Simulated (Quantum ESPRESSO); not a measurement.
## A series of single points on TiRh

System: TiRh (Pm-3m, 2 atoms in the cell).
Method: Kohn-Sham DFT of a periodic cell, PBEsol, GBRV 1.5 PBEsol, no spin polarisation (Quantum ESPRESSO 7.5).

The 7 runs differ only in the geometry, by an even scaling of the cell at fixed fractional positions. The structure derives from a Materials Project entry.

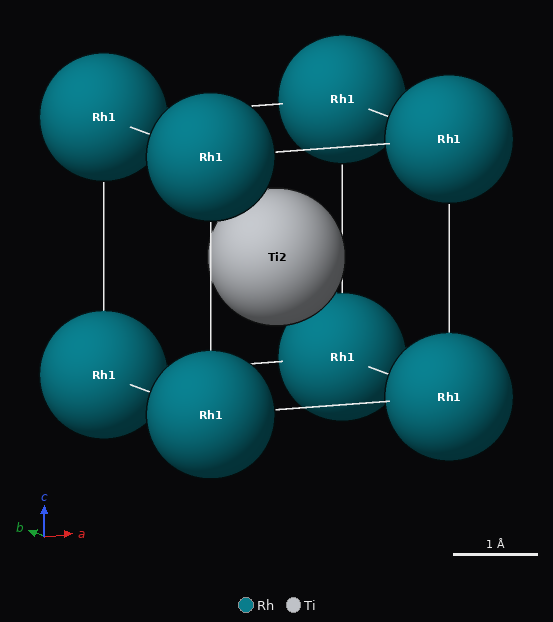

Figure 1. The structure of run 4 (spheres-only view of the cell of the calculation, seen at an oblique angle; atoms are numbered from 1 in the order of the input). An atom can appear more than once, as a periodic image.

### The input of run 4
```
&CONTROL
  calculation = 'scf'
  prefix = 'pwscf'
  outdir = './tmp'
  pseudo_dir = './pseudo'
  tprnfor = .true.
  tstress = .true.
  disk_io = 'low'
/
&SYSTEM
  ibrav = 0
  nat = 2
  ntyp = 2
  ecutwfc = 45
  ecutrho = 360
  nbnd = 21
  occupations = 'smearing'
  smearing = 'fd'
  degauss = 0.00367493
/
&ELECTRONS
  conv_thr = 4d-10
  electron_maxstep = 120
  mixing_beta = 0.5
/
ATOMIC_SPECIES
Rh   102.9055 rh_pbesol_v1.4.uspp.F.UPF
Ti    47.8670 ti_pbesol_v1.4.uspp.F.UPF
CELL_PARAMETERS angstrom
   3.1152020000    0.0000000000    0.0000000000
   0.0000000000    3.1152020000    0.0000000000
   0.0000000000    0.0000000000    3.1152020000
ATOMIC_POSITIONS crystal
Rh     0.0000000000    0.0000000000    0.0000000000
Ti     0.5000000000    0.5000000000    0.5000000000
K_POINTS automatic
9 9 9 0 0 0
```

### File pp_density.in of run 4
```
&INPUTPP
  prefix = 'pwscf'
  outdir = './tmp'
  filplot = 'density.dat'
  plot_num = 0
/
&PLOT
  nfile = 1
  filepp(1) = 'density.dat'
  iflag = 3
  output_format = 6
  fileout = 'density.cube'
/
```

### File pp_potential.in of run 4
```
&INPUTPP
  prefix = 'pwscf'
  outdir = './tmp'
  filplot = 'potential.dat'
  plot_num = 11
/
&PLOT
  nfile = 1
  filepp(1) = 'potential.dat'
  iflag = 3
  output_format = 6
  fileout = 'potential.cube'
/
```

Command:
```bash
OMP_NUM_THREADS=1 mpirun -n 2 pw.x -nk 2 -in pw.in > pw.out
OMP_NUM_THREADS=1 mpirun -n 1 pp.x -in pp_density.in > pp_density.out
OMP_NUM_THREADS=1 mpirun -n 1 pp.x -in pp_potential.in > pp_potential.out
```

Run 3 has the same physical settings and fractional positions; its lattice vectors (Å) are:
```
   3.094294    0.000000    0.000000
   0.000000    3.094294    0.000000
   0.000000    0.000000    3.094294
```

### Results, with one run withheld

```tsv
run	volume per atom (Å³)	free energy per atom, from the lowest run given (meV)	pressure (GPa)
1	14.209	3.79	4.30
2	14.511	0.00	−0.26
3	14.813	?	?
4	15.116	15.98	−7.98
5	15.418	34.09	−11.22
6	15.720	58.00	−14.12
7	16.023	87.08	−16.70
```

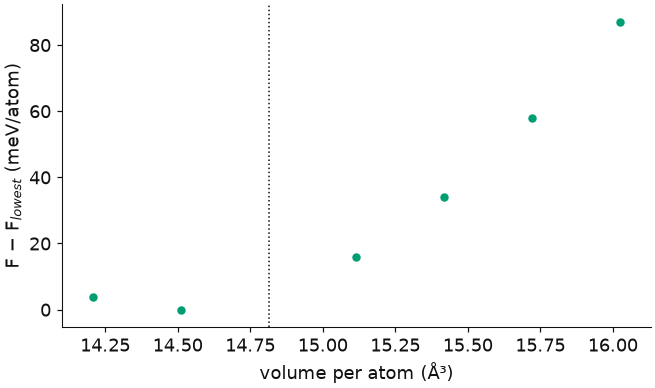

Figure 2. Free energy per atom of the runs given; the dotted line marks run 3.

Fit the runs given and predict run 3.

A cubic polynomial in V^(−2/3) (the Birch–Murnaghan form), fitted to the 6 runs given, misses them by at most 0.03 meV per atom. With x = V^(−2/3) − 0.16337 Å⁻², it reads F = 17.413 − 7178.9 x + 7.3289e+05 x² + 1.2288e+06 x³ (meV per atom). At run 3 it gives 4.33 meV per atom, and the run itself gives 4.35. The slope of the fit gives a pressure −dF/dV of −4.31 GPa there, and the run prints −4.33 GPa. The fit has its minimum at 14.495 Å³ per atom, where V d²F/dV² gives 209 GPa: the bulk modulus at this level, since symmetry fixes the shape and the positions.

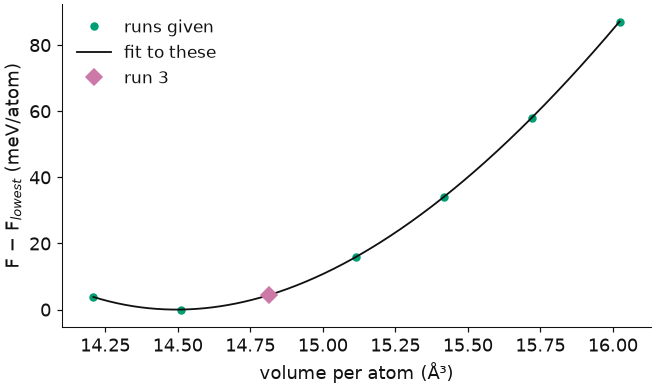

Figure 3. The fit and the withheld run.

### Some lines of the output (run 3)
```
[...]
     total energy              =    -290.40971248 Ry
     total energy              =    -290.41173498 Ry
     total energy              =    -290.41303045 Ry
     total energy              =    -290.41305682 Ry
     total energy              =    -290.41304658 Ry
     total energy              =    -290.41305508 Ry
     total energy              =    -290.41305470 Ry
     total energy              =    -290.41305478 Ry
     total energy              =    -290.41305481 Ry
     the Fermi energy is    18.2229 ev
!    total energy              =    -290.41305481 Ry
     The total energy is F=E-TS. E is the sum of the following terms:
     Computing stress (Cartesian axis) and pressure
          total   stress  (Ry/bohr**3)                   (kbar)     P=      -43.34
```

Notes on the run: negative rho.

Time and hardware: 7 timed runs behind this (PBEsol single point; inputs of 2 atoms) took 12 to 19 s of wall time each (median 15 s), on 2 MPI ranks of Arm Neoverse V1. The hosts were shared, so the times are rough.
